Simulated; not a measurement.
K₃LuSi₂O₇

Input file:

```
crystal:
  lattice:
    - [5.7150509705, 0.0, 0.0]
    - [-2.8575254852, 4.9493793244, 0.0]
    - [0.0, 0.0, 13.9974413134]
  atoms:
    - { symbol: K, position: [0.0, 0.0, 0.25] }
    - { symbol: K, position: [0.0, 0.0, 0.75] }
    - { symbol: K, position: [0.3333333333, 0.6666666667, 0.087837782] }
    - { symbol: K, position: [0.6666666667, 0.3333333333, 0.587837782] }
    - { symbol: K, position: [0.3333333333, 0.6666666667, 0.412162218] }
    - { symbol: K, position: [0.6666666667, 0.3333333333, 0.912162218] }
    - { symbol: Lu, position: [0.0, 0.0, 0.0] }
    - { symbol: Lu, position: [0.0, 0.0, 0.5] }
    - { symbol: Si, position: [0.6666666667, 0.3333333333, 0.1316143941] }
    - { symbol: Si, position: [0.3333333333, 0.6666666667, 0.6316143941] }
    - { symbol: Si, position: [0.6666666667, 0.3333333333, 0.3683856059] }
    - { symbol: Si, position: [0.3333333333, 0.6666666667, 0.8683856059] }
    - { symbol: O, position: [0.3543605215, 0.1771802607, 0.0949905886] }
    - { symbol: O, position: [0.1771802607, 0.3543605215, 0.5949905886] }
    - { symbol: O, position: [0.8228197393, 0.1771802607, 0.0949905886] }
    - { symbol: O, position: [0.6456394785, 0.8228197393, 0.5949905886] }
    - { symbol: O, position: [0.8228197393, 0.6456394785, 0.0949905886] }
    - { symbol: O, position: [0.1771802607, 0.8228197393, 0.5949905886] }
    - { symbol: O, position: [0.8228197393, 0.6456394785, 0.4050094114] }
    - { symbol: O, position: [0.6456394785, 0.8228197393, 0.9050094114] }
    - { symbol: O, position: [0.8228197393, 0.1771802607, 0.4050094114] }
    - { symbol: O, position: [0.1771802607, 0.3543605215, 0.9050094114] }
    - { symbol: O, position: [0.3543605215, 0.1771802607, 0.4050094114] }
    - { symbol: O, position: [0.1771802607, 0.8228197393, 0.9050094114] }
    - { symbol: O, position: [0.6666666667, 0.3333333333, 0.25] }
    - { symbol: O, position: [0.3333333333, 0.6666666667, 0.75] }
basis:
  ecutwfc: 420
kpoints:
  mp_grid: { grid: [6, 6, 2] }
  band_path:
    path:
      - [[0.0, 0.0, 0.0], [0.5, 0.0, 0.0], [0.33333333, 0.33333333, 0.0], [0.0, 0.0, 0.0], [0.0, 0.0, 0.5], [0.5, 0.0, 0.5], [0.33333333, 0.33333333, 0.5], [0.0, 0.0, 0.5]]
      - [[0.5, 0.0, 0.5], [0.5, 0.0, 0.0]]
      - [[0.33333333, 0.33333333, 0.5], [0.33333333, 0.33333333, 0.0]]
    npoints: 10
hamiltonian:
  xc: pbesol
scf:
  occupations: { method: gaussian, width: 0.02 }
  n_extra_bands: 65
output:
  forces: true
  stress: true
  eigenvalues: true
  populations: true
  dos: { projected: true, de: 0.02, nscf_kmesh: { grid: [9, 9, 3] } }
  bader: false
  write_density: true
  write_potential: true
  elf: true
  volumetric_format: npy
```

Run with:

```sh
dft run input.yaml --threads 8 --pin off --max-ram 22528MiB --backend cpu --events-out ev --progress --plain --runs-dir out
```

Below, planes, directions and counts refer to the conventional cell (a = 5.72 Å, b = 5.72 Å, c = 14.00 Å, α = 90.00°, β = 90.00°, γ = 120.00°).

Space group P6₃/mmc.

All numbers below come from an electronic-structure code, DFT PBEsol, scalar-relativistic, plane waves, PAW.

What can the converged valence pseudo-density and electron localisation function tell about the bonding?

Answer. Si–O (1.63 Å): the density is about 1.2 e/Å³ at the midpoint; the ELF peaks at about 0.85 between the atoms.
Lu–O (2.20 Å): ρ at the midpoint is about 0.5 e/Å³; the ELF peaks at about 0.85 in the valence shell of O, 0.6 Å from its nucleus, and drops to about 0.10 between the two atoms; no shared electron pair shows on this line.
K–O (2.79 Å): ρ at the midpoint is about 0.11 e/Å³; the ELF is about 0.05 at the midpoint; a closed-shell, largely ionic contact.
K–O (2.99 Å): ρ at the midpoint is about 0.08 e/Å³; the ELF is about 0.05 at the midpoint (a largely ionic contact).

Does the calculation give a band gap?

Answer. It is gapped, with a Kohn–Sham gap of 3.7 eV at the computed k-points, an upper bound to the gap of this method.

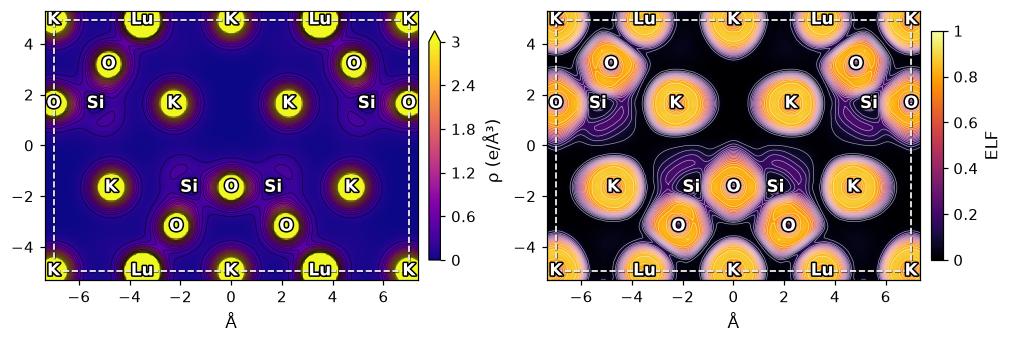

Computed valence pseudo-density and electron localisation function on the (110) plane of the conventional cell, in this order. 

Cost: a run of the PBEsol single point behind this (26 atoms in its input) needed 89 s (wall time) on 8 threads of Arm Neoverse V1, with a peak memory of 4.5 GiB. The host was shared with other jobs. The program was a development build.
